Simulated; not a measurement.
TaN: single-point calculation (part 1 of 2)

- system: TaN (slab, 14 atoms in the cell)
- method: DFT PBE, scalar-relativistic, plane waves, PAW, no spin polarisation

The structure derives from an entry of the Crystallography Open Database. It belongs to a series of runs on one base structure; here: (1 0 0) slab cut from the bulk. Figures and captions count atoms from 1; the log counts them from 0 in places.

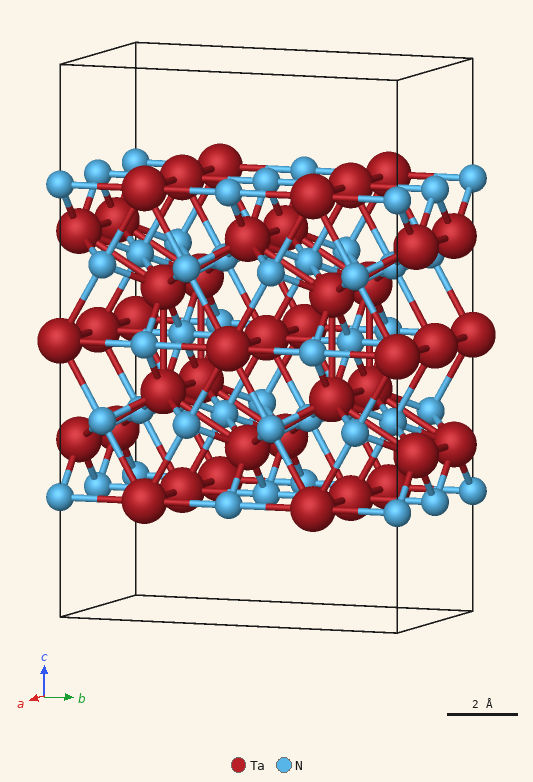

The input geometry (ball-and-stick view of the 2 × 2 repeat of the cell, with the vacuum cut short, seen slightly off an axis). An atom can appear more than once, as a periodic image.

**Summary**

- outcome: converged
- electrons treated: 126
- free energy: −72216.4299 eV
- work function, top face: 4.56 eV
- work function, bottom face: 4.56 eV
- Fermi energy: 5.619 eV
- gap on the k-point mesh: none (metallic)
- work function (upper face): 4.56 eV
- largest force (length of the vector): 2.161 eV/Å
- hardware: 1 thread of Intel Xeon @ 2.50GHz (Skylake/Cascade Lake), 189 GiB of memory available, shared host
- wall time: 4.7 min
- peak memory: 0.86 GiB

Warnings of the run: the exchange-correlation potential is rough where the density is thin. Spin–orbit coupling is left out, which matters for Ta.

**The input**
```yaml
crystal:
  lattice:
    - [2.9218011626, 0.0, 0.0]
    - [0.0, 5.2635610273, 0.0]
    - [0.0, 0.0, 24.116755128]
  atoms:
    - { symbol: Ta, position: [0.0, 0.5, 0.3109871108] }
    - { symbol: "N", position: [0.0, 0.0, 0.3109871108] }
    - { symbol: Ta, position: [0.5, 0.0, 0.3739914072] }
    - { symbol: "N", position: [0.0, 0.25, 0.4054935554] }
    - { symbol: "N", position: [0.0, 0.75, 0.4054935554] }
    - { symbol: Ta, position: [0.5, 0.5, 0.4369957036] }
    - { symbol: Ta, position: [0.0, 0.0, 0.5] }
    - { symbol: "N", position: [0.0, 0.5, 0.5] }
    - { symbol: Ta, position: [0.5, 0.5, 0.5630042964] }
    - { symbol: "N", position: [0.0, 0.75, 0.5945064446] }
    - { symbol: "N", position: [0.0, 0.25, 0.5945064446] }
    - { symbol: Ta, position: [0.5, 0.0, 0.6260085928] }
    - { symbol: Ta, position: [0.0, 0.5, 0.6890128892] }
    - { symbol: "N", position: [0.0, 0.0, 0.6890128892] }
basis:
  ecutwfc: 420
kpoints:
  mp_grid: { grid: [12, 7, 1] }
hamiltonian:
  xc: pbe
scf:
  occupations: { method: gaussian, width: 0.1 }
output:
  forces: true
  stress: true
  eigenvalues: true
  write_density: true
  write_potential: true
  elf: true
  volumetric_format: npy
efield:
  axis: 3
  dipole_correction: true
  ramp_width: 0.04
```

Run as:
```bash
dft run input.yaml --threads 1 --pin off --max-ram 2560MiB --backend cpu --events-out ev --progress --plain --runs-dir out
```

**What the program printed**
```
Engine: dft, x86_64-unknown-linux-gnu
Pseudopotentials: kind: paw
Pseudopotential: Ta, paw, valence charge 13, recommended cutoff 420 eV (normal), Ta.paw
Pseudopotential: N, paw, valence charge 5, recommended cutoff 420 eV (normal), N.paw
Functional definition: PBE
  parameter kappa = 0.804
  parameter beta = 0.06672455060314922
  exchange = pbe_x(kappa = kappa, mu = beta*pi^2/3)
  correlation = pbe_c(beta = beta)
Crystal: 14 atoms, lattice volume = 370.893 Å³
Basis set: ecut = 420 eV, 7173 PW (Γ), exchange–correlation on 40×72×324 points (8 copies of the dense FFT grid, shifted against one another)
Bands: 77, of which v1, the nominal top of the filled ones, is band 63 counted from 1 (62 counted from 0)
Symmetry: 4 space group operations
k-points: 28 of 84
Non-local potential: Ta, projectors of the file, l = 0: 3, l = 1: 2, l = 2: 2, l = 3: 1
Non-local potential: N, projectors of the file, l = 0: 2, l = 1: 2, l = 2: 1
PAW form: soft (Blöchl's): semilocal exchange-correlation on the pseudo side does not see the compensation charge
PAW one-centre angular grid: Ta, 590 points (default); XC on 64 Gauss nodes
PAW one-centre angular grid: N, 110 points (default); XC on 64 Gauss nodes
Initial density: superposition of atomic densities (neutral atoms: chi_scale 0, normalization atom), corrected by the library's trained network
Initial wavefunctions: pseudopotential atomic-orbital guess
Functional: x = pbe(κ = 0.804, μ = 0.2195149727645171), c = pbe(β = 0.06672455060314922)
SCF iter   1: F=—  HF=-72216.700839 eV  |F-HF|=—  |Δ(HF+E_count)|=         —  Δρ=1.07e-2  dr2=6.24e0  ethr=1.77e-3  p=0.000 e·Å  D=2.33e-13 V/Å  ΔV_dip=-0.00 eV  dr2_dipole=1.42e-9  V_vac-E_F(+/−)=4.98/4.98 eV  ⟨swp⟩=8.2  Hψ=10872  notcnv=0
efield: sawtooth ramp at fractional position 0.9800 (placed from the atoms, in the widest stretch of the axis that holds none; the zero of the levels goes with the place), width 0.0400; the density the first Hamiltonian is built on has a dipole p = 0.000 e·Å; the dipole correction subtracts the counter field D = 2.33e-13 V/Å, which shifts the + side's vacuum level by -0.00 eV against the − side's; the planar-averaged density in the ramp window peaks in size at 1.8e-5 e/Å³
preconditioner: auto → LDOS  [metal: Δε(μ)=0.045 eV  Ē_g=8.096 eV  σ=0.100 eV  W_gap=0.25  n_scr=56 (ndim 8)  ℏωp=16.1 eV  f_vac=0.482  D(μ)=4.49/eV (n_scr^D=24)  β→1.0]
SCF iter   2: F=—  HF=-72216.521154 eV  |F-HF|=—  |Δ(HF+E_count)|=   1.80e-1  Δρ=8.41e-3  dr2=2.29e0  ethr=1.77e-3  p=-0.000 e·Å  D=-3.39e-5 V/Å  ΔV_dip=0.00 eV  dr2_dipole=7.54e-5  V_vac-E_F(+/−)=4.49/4.49 eV  ⟨swp⟩=3.1  Hψ=3326  notcnv=0  defer=188
SCF iter   3: F=—  HF=-72216.427276 eV  |F-HF|=—  |Δ(HF+E_count)|=   9.39e-2  Δρ=1.62e-3  dr2=1.07e-1  ethr=1.77e-3  p=0.000 e·Å  D=4.34e-6 V/Å  ΔV_dip=-0.00 eV  dr2_dipole=6.24e-7  V_vac-E_F(+/−)=4.68/4.68 eV  ⟨swp⟩=2.0  Hψ=2176  notcnv=0  defer=188
SCF iter   4: F=—  HF=-72216.432434 eV  |F-HF|=—  |Δ(HF+E_count)|=   5.16e-3  Δρ=1.54e-3  dr2=3.17e-2  ethr=8.48e-5  p=0.000 e·Å  D=4.74e-6 V/Å  ΔV_dip=-0.00 eV  dr2_dipole=1.76e-9  V_vac-E_F(+/−)=4.60/4.60 eV  ⟨swp⟩=1.9  Hψ=2879  notcnv=0  defer=170
SCF iter   5: F=—  HF=-72216.429485 eV  |F-HF|=—  |Δ(HF+E_count)|=   2.95e-3  Δρ=3.31e-4  dr2=1.58e-3  ethr=2.52e-5  p=0.000 e·Å  D=4.24e-6 V/Å  ΔV_dip=-0.00 eV  dr2_dipole=1.48e-8  V_vac-E_F(+/−)=4.59/4.59 eV  ⟨swp⟩=2.0  Hψ=2715  notcnv=0  defer=170
SCF iter   6: F=—  HF=-72216.429584 eV  |F-HF|=—  |Δ(HF+E_count)|=   9.85e-5  Δρ=2.15e-4  dr2=4.21e-4  ethr=1.25e-6  p=0.000 e·Å  D=3.34e-6 V/Å  ΔV_dip=-0.00 eV  dr2_dipole=1.11e-9  V_vac-E_F(+/−)=4.57/4.57 eV  ⟨swp⟩=2.2  Hψ=3666  notcnv=0  defer=169
SCF iter   7: F=—  HF=-72216.429564 eV  |F-HF|=—  |Δ(HF+E_count)|=   1.95e-5  Δρ=1.14e-4  dr2=2.05e-4  ethr=3.34e-7  p=0.000 e·Å  D=2.39e-6 V/Å  ΔV_dip=-0.00 eV  dr2_dipole=1.47e-9  V_vac-E_F(+/−)=4.57/4.57 eV  ⟨swp⟩=2.2  Hψ=2945  notcnv=0  defer=169
SCF iter   8: F=—  HF=-72216.429567 eV  |F-HF|=—  |Δ(HF+E_count)|=   2.72e-6  Δρ=5.09e-5  dr2=1.30e-5  ethr=1.62e-7  p=0.000 e·Å  D=1.11e-6 V/Å  ΔV_dip=-0.00 eV  dr2_dipole=6.58e-10  V_vac-E_F(+/−)=4.56/4.56 eV  ⟨swp⟩=2.0  Hψ=3057  notcnv=0  defer=169
SCF iter   9: F=—  HF=-72216.429881 eV  |F-HF|=—  |Δ(HF+E_count)|=   3.15e-4  Δρ=2.03e-5  dr2=3.15e-6  ethr=1.03e-8  p=0.000 e·Å  D=5.02e-7 V/Å  ΔV_dip=-0.00 eV  dr2_dipole=1.13e-10  V_vac-E_F(+/−)=4.56/4.56 eV  ⟨swp⟩=3.4  Hψ=3834  notcnv=0  defer=170
SCF iter  10: F=—  HF=-72216.429882 eV  |F-HF|=—  |Δ(HF+E_count)|=   6.14e-7  Δρ=6.98e-6  dr2=2.03e-7  ethr=2.50e-9  p=0.000 e·Å  D=1.04e-7 V/Å  ΔV_dip=-0.00 eV  dr2_dipole=1.68e-11  V_vac-E_F(+/−)=4.56/4.56 eV  ⟨swp⟩=2.1  Hψ=3592  notcnv=0  defer=170
SCF iter  11: F=-72216.429882 eV  HF=-72216.429882 eV  |F-HF|=5.16e-8  |Δ(HF+E_count)|=   3.09e-8  Δρ=2.44e-6  dr2=8.84e-8  ethr=7.94e-11  p=0.000 e·Å  D=3.82e-8 V/Å  ΔV_dip=-0.00 eV  dr2_dipole=3.30e-13  V_vac-E_F(+/−)=4.56/4.56 eV  ⟨swp⟩=22.5  Hψ=20505  notcnv=0
SCF 1 converged in 11 iterations: F = -72216.429882 eV  dr2 = 8.84e-8
  greatest PAW one-centre occupation: 0.999 electrons in one spin orbital (limit 2), on the Ta atom at site 8 (counted from 0), in its partial waves of l = 0
```

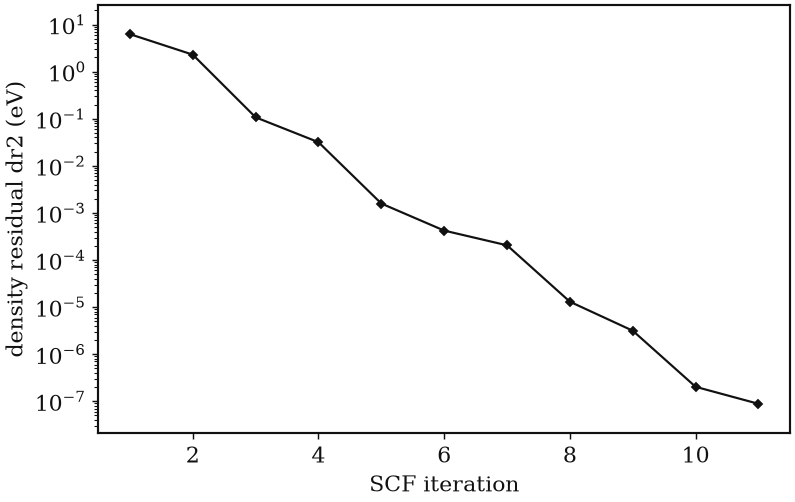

Convergence of the self-consistent field: density residual dr2 against the SCF iteration. The residual falls at every step.

```
WARN: The output density's exchange-correlation potential varies sharply where the density is thin. Do not read a vacuum level from v_tot or v_xc, or from such a field of the output density. On a cell that repeats whose density bears no net charge and no dipole along the vacuum's axis use v_es (v_loc + v_h of the components); under efield.dipole_correction with no amplitude use v_es + v_field, which holds any external_charges[].barrier, or the levels of the report's work_function block, which leave it out; under a non-zero efield.amplitude the vacuum is tilted and has no level; on a cell that repeats and bears such a dipole with no correction it is tilted too, and efield.dipole_correction with no amplitude gives each side of its ramp a level where efield: is served; in a cell that repeats whose density bears a net charge (total_charge, or a fill off its count) it is curved and has none; of a slab under crystal.periodic whose density bears no net charge use v_es, which has a level on each side, short of where the two are joined; of another it falls or rises all the way out and has none; of a slab beside external_charges read slab_vacuum_level instead, which it has where they leave it neutral. The grid or the basis barely resolves most such structure, and the values can differ between equally converged runs; as a rule a tighter scf.convergence.dr2_threshold does not remove it. Where the density itself ripples (under the LDA too) a higher basis.ecutwfc lessens it. The files hold the spikes' plane waves up to the density's cutoff. Files: v_tot_of_output_density and the like, and their columns of v_z.tsv (output.write_potential); v_xc_of_output_density and the like, and their columns of v_comp_z.tsv (output.write_potential_components). Measured: with its Gaussian average of σ = 0.25 Å subtracted twice, the exchange-correlation potential is over 0.1 eV at 357 of the grid points where the equally averaged density (valence and model cores) is under 1e-3 e/Å³, and 0.438 eV at the most among them, at an averaged density of 7.4e-8 e/Å³. The input density's (outcome.potential() and, of a run that writes arrays, v_tot and v_xc) is over 0.1 eV, so measured, at 14 points of its own thin density, 0.129 eV at the most. See output.write_potential in the manual, Limitations
SCF converged after 11 iterations
Free energy (F): -72216.429882 eV
Harris-Foulkes:  -72216.429882 eV  (|F-HF|=5.16e-8)
Internal energy: -72216.391118 eV  (E = F + TS)
E sigma→0 (E₀):  -72216.410500 eV
Entropy (-TS):   -0.038764 eV (-2.769 meV/atom)
Fermi energy:    5.619443 eV
Dipole field:    D = 0.000001 V/Å  (p = 0.000001 e·Å, saw-weighted, corrected)
Work function:   Φ+ = 4.5559 eV   Φ− = 4.5559 eV
Levels:          The Fermi level and band energies are counted from a zero that moves with the ramp; work functions are not
--- Per-component energies (eV) ---
  E_band       = -2174.679938
  E_kinetic    = 3458.243443
  E_local      = -123576.202463  (includes V_loc(G=0)·N_el)
  E_nonlocal   = 417.525822
  E_hartree    = 60200.105094
  E_xc         = -1942.790078
  E_vxc        = -1953.738078  (∫ρ·V_xc dr)
  E_paw        = -59663.952165  (= ΣΔE_a)
  E_vpaw       = -920.795023  (= ΣTr[D̂ρ^β])
  E_aug_tail   = 0.001935  (compensation charges beyond the density's cutoff)
  E_efield     = 0.000000  (sawtooth field / dipole correction)
  E_vefield    = 0.000000  (∫n·V_field dr)
  E_ewald      = 48890.677294
  E_smearing   = -0.038764  (= −TS)
  E_closure    = 0.000000  (closes the sum)
  Σ components = -72216.429882   (vs F -72216.429882, Δ=0.00e0)
```
